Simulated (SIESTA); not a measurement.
**Energy of Tl along an even scaling of the cell**

System: Tl (4 atoms in the cell).
Method: Kohn-Sham DFT of a periodic cell, PBEsol, PseudoDojo 0.4 standard, converted to PSML, no spin polarisation (SIESTA 5.4.2).

The 7 runs differ only in the geometry, by an even scaling of the cell at fixed fractional positions. The structure derives from a Materials Project entry.

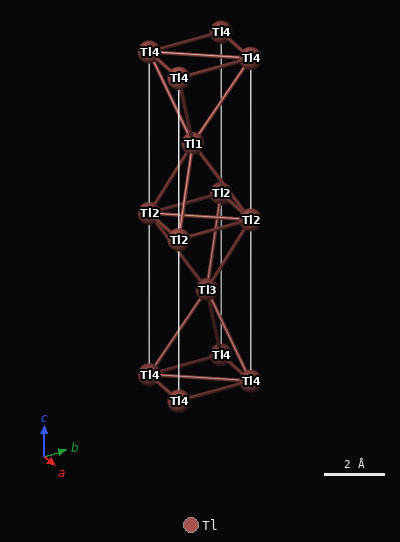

Figure 1. The structure of run 4 (ball-and-stick view of the cell of the calculation, seen slightly off an axis; atoms are numbered from 1 in the order of the input). An atom can appear more than once, as a periodic image.

### Input of run 4
```
SystemName                      Tl
SystemLabel                     Tl
NumberOfSpecies                 1
NumberOfAtoms                   4
%block ChemicalSpeciesLabel
  1  81 Tl
%endblock ChemicalSpeciesLabel

LatticeConstant                 1.0 Ang
%block LatticeVectors
     3.5086375776     0.0000000000     0.0000000000
    -1.7543187888     3.0385692748     0.0000000000
     0.0000000000     0.0000000000    11.2656046300
%endblock LatticeVectors
AtomicCoordinatesFormat         Fractional
%block AtomicCoordinatesAndAtomicSpecies
     0.6666666667     0.3333333333     0.7500000000  1  Tl
     0.0000000000     0.0000000000     0.5000000000  1  Tl
     0.3333333333     0.6666666667     0.2500000000  1  Tl
     0.0000000000     0.0000000000     0.0000000000  1  Tl
%endblock AtomicCoordinatesAndAtomicSpecies

%block kgrid.MonkhorstPack
    9   0   0  0.0
    0   9   0  0.0
    0   0   3  0.0
%endblock kgrid.MonkhorstPack
XC.Functional                   GGA
XC.Authors                      PBEsol
PAO.BasisSize                   DZP
PAO.EnergyShift                 0.003 Ry
Mesh.Cutoff                     500 Ry
OccupationFunction              FD
ElectronicTemperature           0.05 eV
MaxSCFIterations                120
SCF.MustConverge                false
SCF.Mixer.Method                Pulay
SCF.Mixer.Weight                0.25
SCF.Mixer.History               8
SCF.DM.Tolerance                5.0e-05
SCF.H.Tolerance                 1.0e-03 eV
WriteForces                     true
Charge.Mulliken                 end
Charge.Hirshfeld                end
Charge.Voronoi                  end
SaveRho                         true
SaveElectrostaticPotential      true
%block PAO.Basis
  Tl 4
  n=6 0 2
    6.602 0.000
  n=6 1 2
    9.500 0.000
  n=5 2 2
    4.502 0.000
  n=6 2 1
    9.500
%endblock PAO.Basis
```

Command:
```bash
siesta Tl.fdf > Tl.out 2>&1
```

Run 3 has the same physical settings and fractional positions; its lattice vectors (Å) are:
```
   3.485089    0.000000    0.000000
  -1.742544    3.018176    0.000000
   0.000000    0.000000   11.189994
```

### Results, with one run withheld

| run | volume per atom (Å³) | free energy per atom, from the lowest run given (meV) | pressure (GPa) |
| --- | --- | --- | --- |
| 1 | 28.225 | 0.00 | 0.26 |
| 2 | 28.825 | 0.76 | −0.63 |
| 3 | 29.426 | ? | ? |
| 4 | 30.026 | 11.01 | −2.01 |
| 5 | 30.627 | 19.64 | −2.56 |
| 6 | 31.227 | 30.10 | −3.00 |
| 7 | 31.828 | 42.08 | −3.37 |

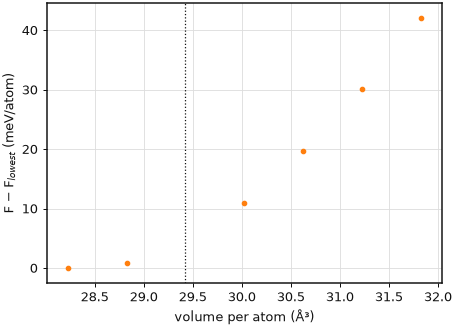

Figure 2. Free energy per atom of the runs given; the dotted line marks run 3.

Estimate the energy of run 3 from the others.

A cubic polynomial in V^(−2/3) (the Birch–Murnaghan form), fitted to the 6 runs given, misses them by at most 0.01 meV per atom. With x = V^(−2/3) − 0.10339 Å⁻², it reads F = 11.71 − 5658.1 x + 6.3667e+05 x² + 9.5752e+06 x³ (meV per atom). At run 3 it gives 4.59 meV per atom, and the run itself gives 4.58. The slope of the fit gives a pressure −dF/dV of −1.39 GPa there, and the run prints −1.39 GPa. The fit has its minimum at 28.388 Å³ per atom, where V d²F/dV² gives 43.7 GPa. Cell shape and fractional positions are held, so this is the stiffness under even scaling; the relaxed bulk modulus wasn't computed.

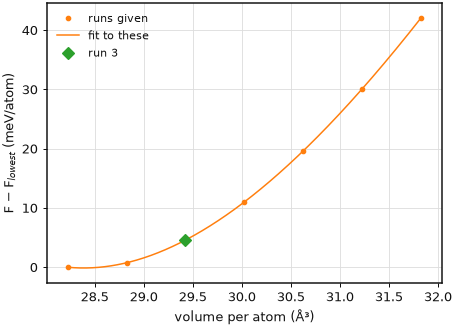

Figure 3. The fit and the withheld run.

### Some lines of the output (run 3)
```
[...]
outcell: Cell volume (Ang**3)        :    117.7032
stepf: Fermi-Dirac step function
siesta: Etot    =     -6604.400996
siesta: FreeEng =     -6604.423408
        iscf     Eharris(eV)        E_KS(eV)     FreeEng(eV)     dDmax    Ef(eV) dHmax(eV)
siesta: E_KS(eV) =            -6604.8604
siesta: E_KS - E_eggbox =     -6604.8604
siesta: Etot    =     -6604.860367
siesta: FreeEng =     -6604.883040
siesta:         Fermi =      -4.300909
siesta: Cell volume =        117.703190 Ang**3
    Orbital volume contribution        =           7.802537 eV
```

Notes: Points of doubt noted for this run: mulliken charges mean little with such far-reaching orbitals. Spin–orbit coupling is left out, which matters for Tl. With a small basis of atomic orbitals these values can differ much from converged plane-wave results.

Timing: 7 timed runs behind this (PBEsol single point; inputs of 4 atoms) took 1.8 to 2.2 min of wall time each (median 2 min), on one thread of Intel Xeon Platinum 8488C (Sapphire Rapids). Launch command of the longest: `siesta < Tl.fdf > Tl.out 2>&1`. The hosts were shared, so the times are rough.
